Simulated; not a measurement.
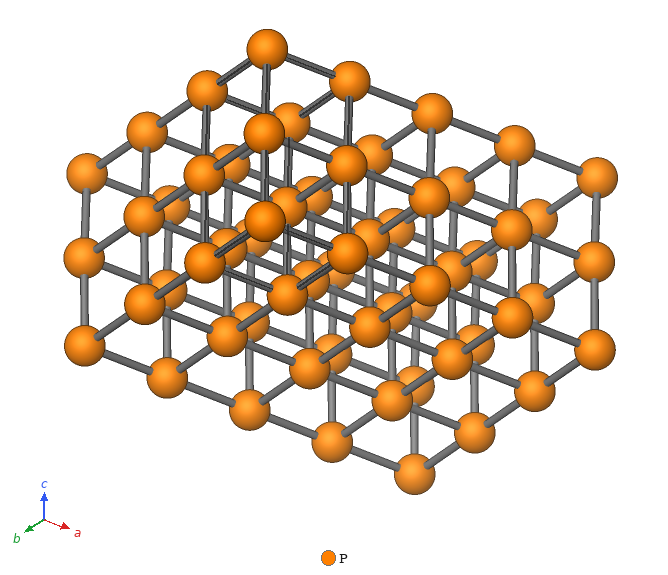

A ball-and-stick rendering, viewed from a general direction. Shown are 4×3×1 repeats of the unit cell, one of them outlined in solid lines. Cell: a = 2.453 Å, b = 2.428 Å, c = 4.879 Å, α = 88.85°, β = 89.21°, γ = 90.05°.

The element is phosphorus. Strictly the space group is P-1 (No. 2, within 0.01 Å). It is a distorted form of a primitive cubic structure, space group Pm-3m (No. 221) within 0.45 Å: simple cubic (α-Po type). The cell holds two atoms.

The initial geometry was a structure listed in the Materials Project. The cell was then strained or its atoms displaced on purpose. The program was used for an electronic-structure calculation on it.

Timing: the PBEsol single point behind this (2 atoms in its input) took 28 s of wall time on one thread (processor not recorded). The program was a development build.
